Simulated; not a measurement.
System: Nb on Zr in ZrO₂.

Structure:
```
CELL_PARAMETERS angstrom
5.18960 0.00000 -0.01200
0.00000 5.24210 0.00000
-0.89210 0.00000 5.30370
ATOMIC_POSITIONS crystal
Zr 0.72420 0.95620 0.79000
Zr 0.72420 0.54380 0.29000
Zr 0.27580 0.45620 0.71000
Zr 0.27580 0.04380 0.21000
O 0.06500 0.17360 0.85000
O 0.06500 0.32640 0.35000
O 0.54900 0.25680 0.02450
O 0.45100 0.75680 0.47550
O 0.54900 0.24320 0.52450
O 0.45100 0.74320 0.97550
O 0.93500 0.67360 0.65000
O 0.93500 0.82640 0.15000
```

Computed with an electronic-structure code: plane-wave DFT with PAW datasets, no spin-orbit coupling: charge states of a defect in a supercell, each relaxed, energies with the Fermi level at the host's valence band top, point-charge and alignment terms added, levels over that top; states with a carrier in a band of the host get no energy and no level, and a charge is named only where none of them lies lower; host gap over the whole zone. Level: PBE.

host atoms in supercell 24; wave cutoff 420 eV; k mesh 2×2×2; k shift (0.5, 0.5, 0.5) (mesh steps); xc grid 2; gaussian smearing 0.02 eV; start displacement 0 Å; electrons started on no chosen atoms; host gap 3.646 eV.

Predict the formation energy of each charge state against the Fermi level.

The stable charge changes at 3.00 eV (+1/0) above the valence band top. Of the charges run, the lowest is +1 at the valence band top, +1 at mid-gap and 0 at the conduction band bottom, 3.65 eV higher. With the Fermi level at mid-gap the formation energy is 2.0 eV against the elements' standard states.

```
charge  formation energy with the Fermi level at the valence band top (eV)
    +1                                                                0.22
     0                                                                3.22
```

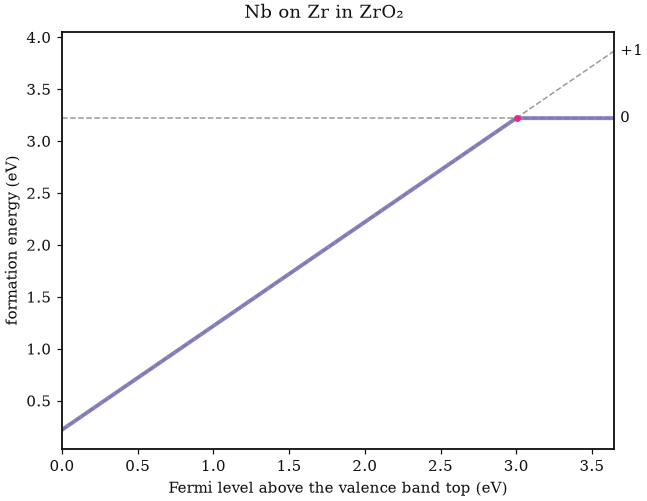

The thick line follows the lowest charge state; the axis spans the host's computed gap.

Note: small supercell.

Wall time of the runs with 24 atoms in the input: PBE single point, 1.6 s; PBE relaxation (2 runs), 32 to 49 s each. They ran on 8 threads of Arm Neoverse V1. Launch command: `dft run input.yaml --threads 8 --pin off --max-ram 16384MiB --backend cpu --events-out ev --progress --plain --runs-dir out`. The times give a sense of scale, and aren't a controlled comparison. The machines were shared with other jobs. The program was a development build.
